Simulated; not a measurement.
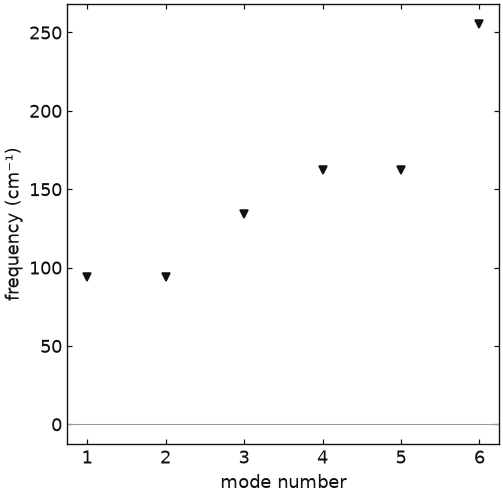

Plotted: zone-centre optical phonon frequencies (the three acoustic modes are left out).

Computed with an electronic-structure code: harmonic phonon frequencies at the zone centre with atoms at rest in the given cell, without the long-range term of polar modes, the three translations left out, imaginary frequencies are negative; plane waves with PAW datasets, Γ-centred k mesh. Level: PBE, no spin polarisation.

For which of these solids was it computed?
A. WC, P-6m2 (No. 187), 10.5 Å³/atom
B. Te, P3_121 (No. 152), 35.1 Å³/atom
C. TiTe₂, P-3m1 (No. 164), 28.3 Å³/atom

C, TiTe₂: modes from 93.7 to 255.3 cm⁻¹. The others give: Te, modes from 81.3 to 129.3 cm⁻¹; WC, modes from 565.8 to 603.8 cm⁻¹.

For Te, limits of the calculation: a crossing between the sampled k points may be missed.

For TiTe₂, limits of the calculation: metal sensitive to the k mesh; weakly bound, no dispersion correction.

For WC, limits of the calculation: metal sensitive to the k mesh.

Cost: 3 timed runs behind this (PBE phonon) needed 2.3 to 9.3 min of wall time each, on one thread of Intel Xeon Platinum 8259CL (Skylake/Cascade Lake) or Intel Xeon Platinum 8375C (Ice Lake). The hosts were shared, and the program was a development build.
